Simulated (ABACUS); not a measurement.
# MgBr$_{2}$: 7 runs along one coordinate

System: MgBr$_{2}$ (3 atoms in the cell).
Method: Kohn-Sham DFT of a periodic cell, PBE, PseudoDojo NC SR 0.4.1 PBE standard, no spin polarisation (ABACUS 3.10.1).

The 7 runs differ only in the geometry, by an even scaling of the cell at fixed fractional positions. The structure derives from an entry of the Crystallography Open Database.

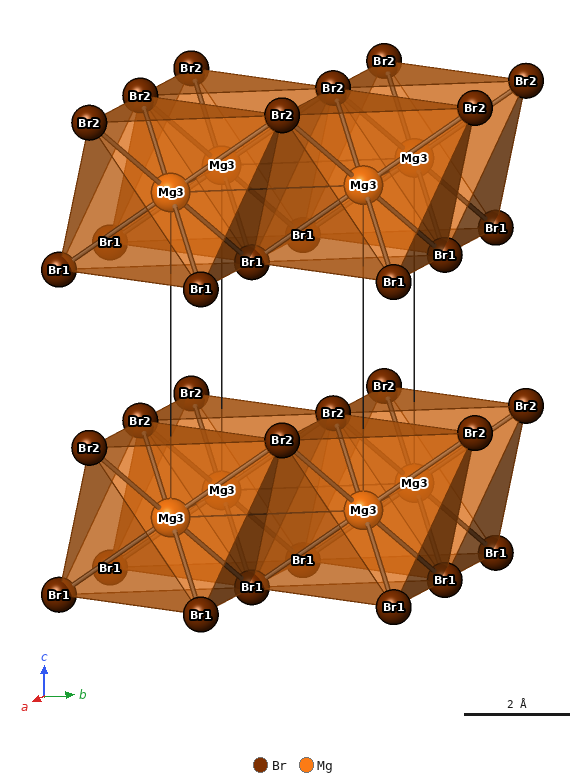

Figure 1. The structure of run 4 (polyhedral view of the cell of the calculation, seen slightly off an axis; polyhedra are completed across the faces of the cell; atoms are numbered from 1 in the order of the input).

### Input file of run 4
```
INPUT_PARAMETERS
suffix              MgBr2
calculation         scf
basis_type          pw
pseudo_dir          ./
symmetry            1
dft_functional      pbe
ecutwfc             84
pseudo_rcut         10
nspin               1
nbands              16
ks_solver           dav
smearing_method     fd
smearing_sigma      0.00367493
scf_thr             1e-08
scf_nmax            100
mixing_type         broyden
mixing_beta         0.7
cal_force           1
cal_stress          1
kpar                4
```

### File STRU of run 4
```
ATOMIC_SPECIES
Br 79.9040 Br.upf
Mg 24.3050 Mg.upf

LATTICE_CONSTANT
1.8897261246

LATTICE_VECTORS
3.8100000000 0.0000000000 0.0000000000
-1.9050000000 3.2995567884 0.0000000000
0.0000000000 0.0000000000 6.2600000000

ATOMIC_POSITIONS
Direct

Br
0.0
2
0.6666666667 0.3333333333 0.7500000000 1 1 1
0.3333333333 0.6666666667 0.2500000000 1 1 1

Mg
0.0
1
0.0000000000 0.0000000000 0.0000000000 1 1 1
```

### File KPT of run 4
```
K_POINTS
0
Gamma
8 8 5 0 0 0
```

Command:
```bash
OMP_NUM_THREADS=1 mpirun -np 4 abacus > log
```

Run 5 differs from it as follows:
```diff
-3.8100000000 0.0000000000 0.0000000000
--1.9050000000 3.2995567884 0.0000000000
-0.0000000000 0.0000000000 6.2600000000
+3.8352325234 0.0000000000 0.0000000000
+-1.9176162617 3.3214087947 0.0000000000
+0.0000000000 0.0000000000 6.3014581618
```

### Results, with one run withheld

```csv
run,volume per atom (Å³),"free energy per atom, from the lowest run given (meV)",pressure (GPa),gap on the mesh (eV)
1,24.658,21.61,3.69,4.54
2,25.183,11.28,2.62,4.45
3,25.707,4.27,1.66,4.35
4,26.232,0.25,0.79,4.26
5,26.757,?,?,?
6,27.281,0.00,−0.68,4.10
7,27.806,3.26,−1.32,4.02
```

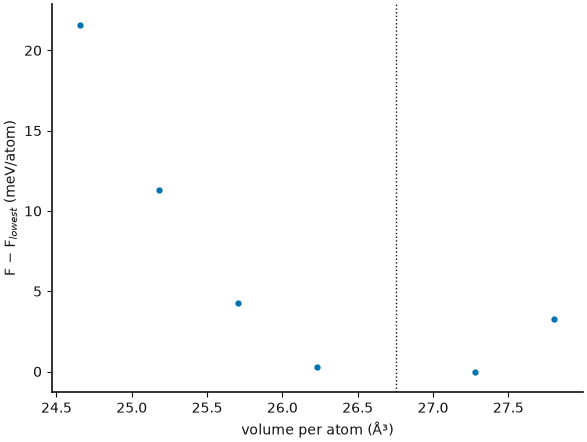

Figure 2. Free energy per atom of the runs given; the dotted line marks run 5.

Fit the runs given and predict run 5.

A cubic polynomial in V^(−2/3) (the Birch–Murnaghan form), fitted to the 6 runs given, misses them by at most 0.01 meV per atom. With x = V^(−2/3) − 0.11363 Å⁻², it reads F = 0.95204 + 2152.8 x + 5.702e+05 x² + 9.1706e+05 x³ (meV per atom). At run 5 it gives −1.08 meV per atom, and the run itself gives −1.08. The slope of the fit gives a pressure −dF/dV of 0.02 GPa there, and the run prints 0.01 GPa. The fit has its minimum at 26.775 Å³ per atom, where V d²F/dV² gives 37.5 GPa. Cell shape and fractional positions are held, so this is the stiffness under even scaling; the relaxed bulk modulus wasn't computed and can be far lower in a crystal of layers, chains or molecules like this one. The gap on the mesh goes, without turning, from 4.54 eV in run 1 to 4.02 eV in run 7; run 5 has 4.18 eV. These are gaps of this functional on this mesh, which can miss the band edges; they aren't the measured gap.

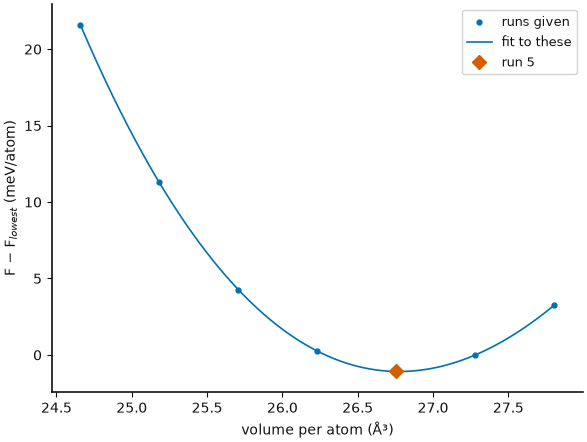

Figure 3. The fit and the withheld run.

### Some lines of the output (run 5)
```
[...]
                          Volume (Bohr^3) = 541.691
                             Volume (A^3) = 80.2702
 E_Fermi        0.3203903928         4.3591349265
 E_Fermi        0.3063721759         4.1684073013
 E_Fermi        0.3060058825         4.1634236235
 E_Fermi        0.3064705647         4.1697459496
 E_Fermi        0.3066407564         4.1720615260
 E_KS(sigma->0) -182.0530337229      -2476.9585968176
 E_Fermi        0.3067336811         4.1733258320
 final etot is -2476.9585968 eV
 EFERMI = 4.173325832 eV
 TOTAL-PRESSURE: 0.149336 KBAR
 !FINAL_ETOT_IS -2476.9585968175988455 eV
```

Cost: 7 timed runs behind this (PBE equation of state; inputs of 3 atoms) took 14 to 17 s of wall time each (median 16 s), on 4 MPI ranks of Intel Xeon Platinum 8488C (Sapphire Rapids). The hosts were shared with other jobs, which can slow a run.
